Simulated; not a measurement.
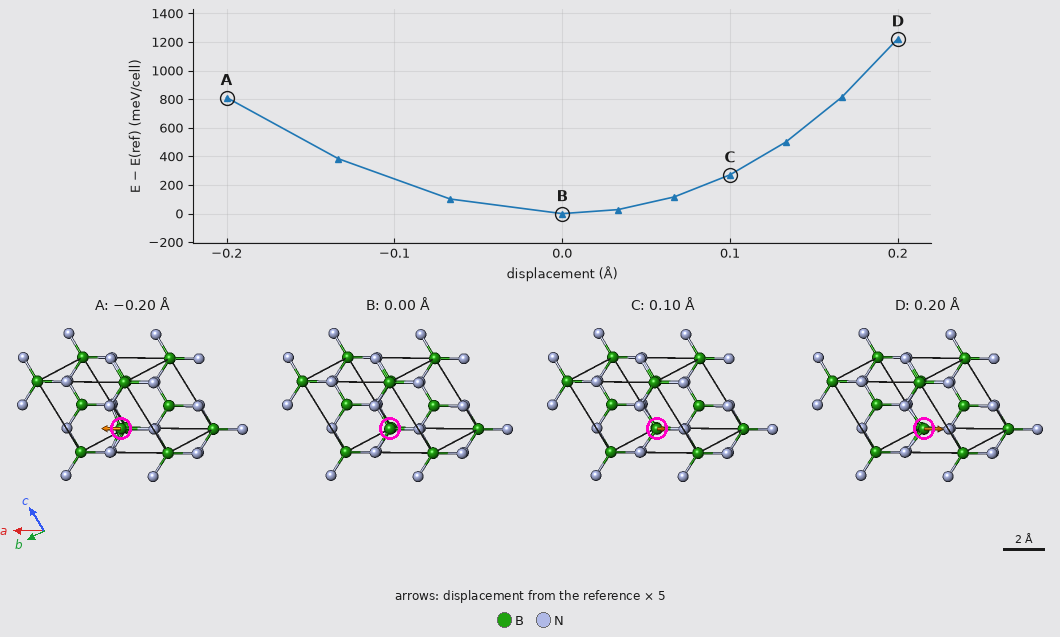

Crystalline BN (Fmm2): a B atom (one in each cell of 8 atoms) is moved towards the nearest copy of atom 5 (N) at 1.447 Å, all else fixed. The lettered frames are marked on the plot. Style: ball-and-stick. Shown: the cell of the calculation, from a free direction. The ringed atoms are those of the scanned coordinate. Orange arrows: displacements from the reference.

Theory: DFT PBE+D3(BJ), scalar-relativistic, plane waves, PAW. (plane-wave cutoff 420 eV; k-point mesh 6 × 6 × 6; occupations gaussian; smearing width 0.05 eV; no spin polarisation). Energies (free energies at the smearing named) are counted from the relaxed crystal.

What does the scan show?

Answer. The lowest computed point lies at the displacement 0.00 Å (0 meV/cell). The end points stand at 812 meV/cell (−0.20 Å) and 1222 meV/cell (0.20 Å). A fit over the points gives a curvature at zero of about 49 eV/Å². The well is lopsided: at ±0.2000 Å the energy is 1.5 times higher on the positive side. At the highest point the shortest interatomic distance is 1.25 Å, against 1.45 Å in the reference. The distortion takes the space group from Fmm2 to Imm2.

Cost: 10 of the runs behind this (PBE+D3(BJ) single point; inputs of 8 atoms) took 6.8 to 12 s of wall time each (median 7.6 s), on one thread of Intel Xeon Platinum 8259CL (Skylake/Cascade Lake). The hosts were shared with other jobs. The program was a development build.
